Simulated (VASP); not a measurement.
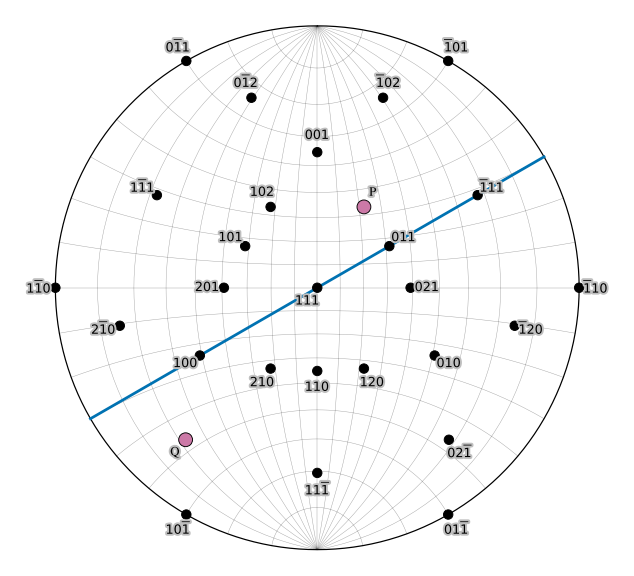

For AlP, the end point of a relaxation with VASP Kohn-Sham DFT of a periodic cell, PBEsol with D3(BJ), VASP PAW PBE potentials, hard (VASP): stereographic projection of plane normals (upper hemisphere) centred on (1 1 1). Symmetry computed with spglib at a tolerance of 0.002 Å; standard conventional cell.

a = 5.428 Å, b = 5.428 Å, c = 5.428 Å, α = 90.00°, β = 90.00°, γ = 90.00°.

**Index the poles marked P, Q.**

P is (0 1 2), 39.2° from the centre; Q is (2 0 −1), 75.0° from the centre.

**Which zone does the coloured great circle trace?**

The zone [0 1 −1]: its poles satisfy k − l = 0.

**What is the angle between the normals of (0 1 −1) and (−1 2 0), and what are their d_hkl = 1/|g|?**

50.8°; d = 3.838 Å and 2.428 Å.

The PBEsol+D3(BJ) cell relaxation behind this (2 atoms in its input) needed 81 s of wall time on one MPI rank of Intel Xeon 6975P-C (Granite Rapids). The host was shared with other jobs.
